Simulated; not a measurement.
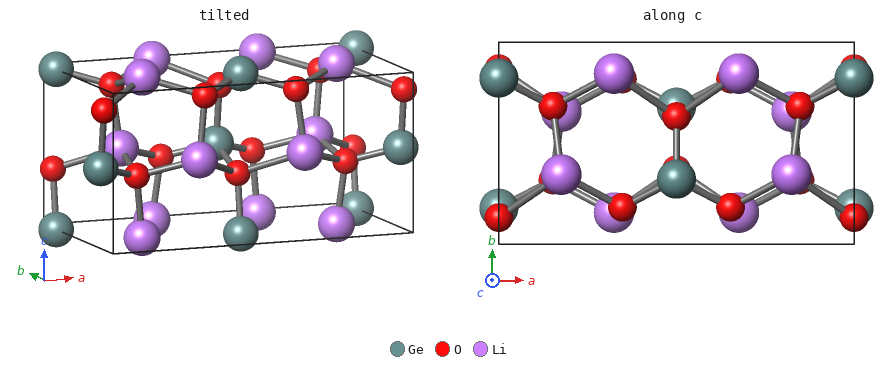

A ball-and-stick rendering, viewed slightly off an axis and along the c axis. The conventional unit cell is drawn as a box. Cell: a = 9.68 Å, b = 5.50 Å, c = 4.86 Å, α = 90.00°, β = 90.00°, γ = 90.00°.

About the cell: it is a structure as deposited in the Crystallography Open Database, scaled to 101.3 % of the listed volume, and it is unrelaxed. It went into a calculation with the program.

Question: What is this?

Answer: The formula is Li$_{2}$GeO$_{3}$. The symmetry is that of Cmc2_1 (No. 36), on a base-centred orthorhombic lattice. With Z = 4, the cell contains 8 Li, 4 Ge, 12 O. Each Ge atom is coordinated by four O in a distorted tetrahedral arrangement at about 1.7 to 1.8 Å. Around each Li lie four O in a distorted tetrahedral arrangement at about 1.9 to 2.2 Å. O takes two kinds of site: 4a with two Ge and two Li in a distorted tetrahedral arrangement (about 1.8 Å to Ge, 2.2 Å to Li); 8b with three Li and one Ge in a distorted tetrahedral arrangement (about 1.9 Å to Li, 1.7 Å to Ge). With all bonds counted the structure is a three-dimensional framework. Leaving out the bonds to Li, what remains is GeO3 chains along [001].

Theory: DFT, PAW plane waves, r2SCAN, spin-orbit. Numerical settings: wavefunction cutoff 500 eV, k-points about 0.33 Å⁻¹ apart, Fermi-Dirac smearing of 0.1 eV, no moments seeded, so the run stays non-magnetic, spinor wavefunctions.

Question: Is the electronic structure metallic or gapped?

Answer: An insulator at this level, with a gap of 4.45 eV on the k-mesh.

Question: What net charge does each kind of atom have (Bader)?

Answer: Li +0.90 e; Ge +2.42 e; O -1.43 to -1.37 e.

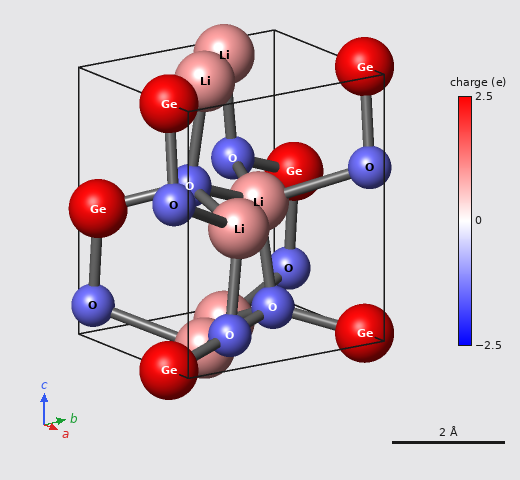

The atoms coloured by those charges. The run's cell of 12 atoms is drawn, so axes and origin can differ from the first picture.

Question: Is the structure in equilibrium?

Answer: No. The largest force is 0.09 eV/Å. The pressure is -1.4 GPa, so the cell would contract.

The run behind this (12 atoms in its input) took 3.8 min (wall time) on 4 threads (processor not recorded). The program was a development build.
